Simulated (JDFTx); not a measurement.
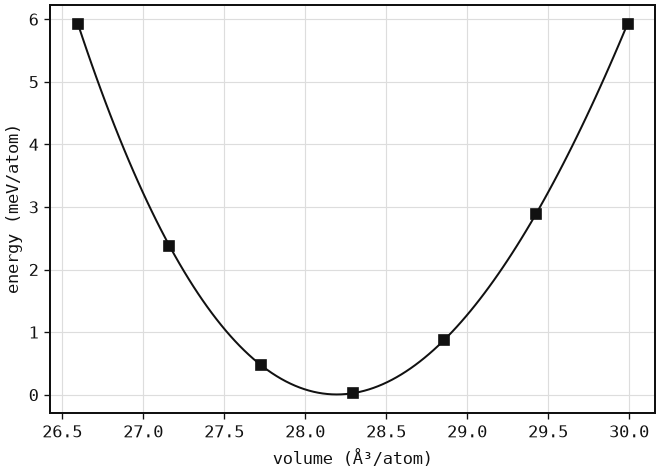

The figure shows the energy against volume for KCl, space group Pm-3m (No. 221).

The given structure:
```yaml
crystal:
  lattice:
    - [3.83920, 0.00000, 0.00000]
    - [0.00000, 3.83920, 0.00000]
    - [0.00000, 0.00000, 3.83920]
  atoms:
    - { symbol: K, position: [0.00000, 0.00000, 0.00000] }
    - { symbol: Cl, position: [0.50000, 0.50000, 0.50000] }
```

Computed with JDFTx 1.7.0 (patched build): plane-wave DFT, no spin polarisation; energies at scaled volumes of the given cell, shape and fractions fixed, counted from the fit's minimum, third-order Birch-Murnaghan fit. Level: PBE.

k mesh 7×7×7; occupations Fermi–Dirac; smearing width 0.05 eV; potentials PseudoDojo SR PBE 0.5 standard; wave cutoff 1007 eV; density cutoff 8055 eV.

This calculation gives: equilibrium volume 28.20 Å³/atom and bulk modulus 18.7 GPa.

Now Cl is replaced by I on all its sites, which gives KI in the same structure. The second calculation uses k mesh 6×6×6. Predict the effect.

The equilibrium volume rises from 28.20 to 40.91 Å³/atom (+45 %) and the bulk modulus falls from 18.7 to 12.5 GPa (−33 %).

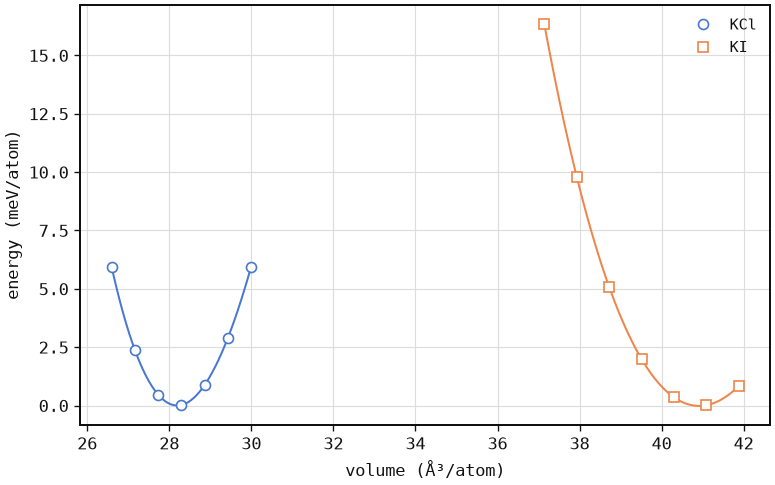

The two results together.

V0 and the bulk modulus come from third-order Birch–Murnaghan fits.
